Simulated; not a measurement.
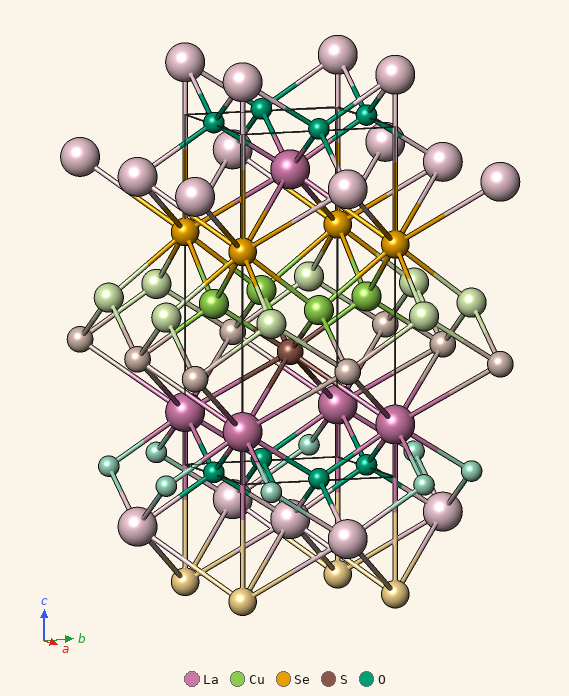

This ball-and-stick model is shown slightly off an axis. The parallelepiped is the conventional unit cell. Atoms of adjacent cells appear where they bond to atoms in the box, in fainter colours.

La2Cu2SeSO2, space group P4mm (No. 99), a = 4.017 Å, b = 4.017 Å, c = 8.691 Å, α = 90.00°, β = 90.00°, γ = 90.00°. The model was built from a structure listed in the Materials Project. Earlier steps of the study, as a rule a relaxation of our own, may have changed the cell and positions, so they can lie some per cent off the listed ones. A calculation with the program used it as input.

This one geometry was computed with an electronic-structure code (DFT, plane waves, PAW) at five levels of theory: PBE0, HSE06, r2SCAN, PBE with spin-orbit coupling and PBE. It was relaxed beforehand with r2SCAN.

How does the band gap change with the level of theory?

PBE with spin-orbit coupling: a gap of 1.52 eV, direct; PBE: a gap of 1.56 eV, direct; r2SCAN: a gap of 1.88 eV, direct; HSE06: a gap of 2.80 eV, direct; PBE0: a gap of 3.51 eV, direct.

Collect the results in a table.

| level | cutoff (eV) | k-mesh of the run's cell | gap (eV) | pressure (GPa) |
| --- | --- | --- | --- | --- |
| PBE0 | 420 | 4×4×2 | 3.51 | 0.2 |
| HSE06 | 420 | 4×4×2 | 2.80 | 0.2 |
| r2SCAN | 500 | 6×6×4 | 1.88 | 0.0 |
| PBE with spin-orbit coupling | 420 | 6×6×4 | 1.52 | 1.3 |
| PBE | 420 | 6×6×4 | 1.56 | 1.3 |

Gaps are taken on the k-mesh, the band path or extra points of each run.

Run times: 5 timed runs behind this (inputs of 8 atoms) took 17 s to 1.9 min of wall time each (median 81 s), on 4 threads of Arm Neoverse V2. Of these: r2SCAN single point, 17 s; PBE band structure, 19 s; PBE0 single point, 1.8 min; HSE06 single point, 1.9 min. Each time covers all that its run computed. The hosts were shared, and the program was a development build.
